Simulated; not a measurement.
The structure in question:

```
CELL_PARAMETERS angstrom
14.92763 0.00000 0.00000
0.00000 2.48794 0.00000
0.00000 0.00000 19.03695
ATOMIC_POSITIONS crystal
Ni 0.00000 0.00000 0.36138
Ni 0.08333 0.50000 0.45379
Ni 0.16667 0.00000 0.36138
Ni 0.25000 0.50000 0.45379
Ni 0.33333 0.00000 0.36138
Ni 0.41667 0.50000 0.45379
Ni 0.50000 0.00000 0.36138
Ni 0.58333 0.50000 0.45379
Ni 0.66667 0.00000 0.36138
Ni 0.75000 0.50000 0.45379
Ni 0.83333 0.00000 0.36138
Ni 0.91667 0.50000 0.45379
Ni 0.00000 0.00000 0.54621
Ni 0.08333 0.50000 0.63862
Ni 0.16667 0.00000 0.54621
Ni 0.25000 0.50000 0.63862
Ni 0.33333 0.00000 0.54621
Ni 0.41667 0.50000 0.63862
Ni 0.50000 0.00000 0.54621
Ni 0.58333 0.50000 0.63862
Ni 0.66667 0.00000 0.54621
Ni 0.75000 0.50000 0.63862
Ni 0.83333 0.00000 0.54621
Ni 0.91667 0.50000 0.63862
```

Q: What crystal do these data define?

A: The element is nickel. The cell holds 24 atoms. Ni takes two kinds of site: twelve a cell with eight Ni at 2.49 Å; twelve a cell with twelve Ni in a cuboctahedral arrangement at 2.49 Å. The contacts within bonding distance build Ni layers parallel to (001).

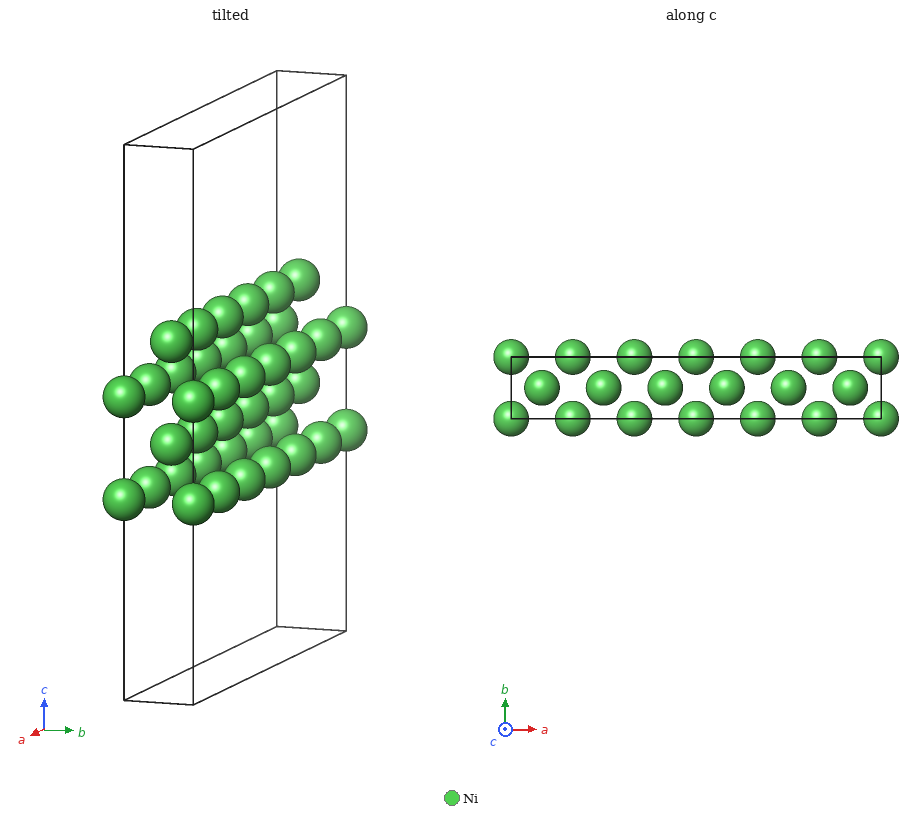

The image is a spheres-only drawing of a crystal, viewed slightly off an axis and along the c axis. Lines trace the edges of the simulation cell.

The initial geometry was a structure based on an entry of the Crystallography Open Database, from which, or from its relaxed cell, a slab was cut. Earlier steps of the study may have refined or changed the cell and positions. It was set up as input for a calculation with the program.

Cost: the PBE relaxation behind this (24 atoms in its input) was stopped at its time limit after 15 min of wall time on 4 threads of Arm Neoverse V2, with a peak memory of 5.9 GiB. Command: `dft run input.yaml --threads 4 --pin off --max-ram 9216MiB --backend cpu --events-out ev --progress --plain --runs-dir out`. The host was shared, so the time is rough. The program was a development build.
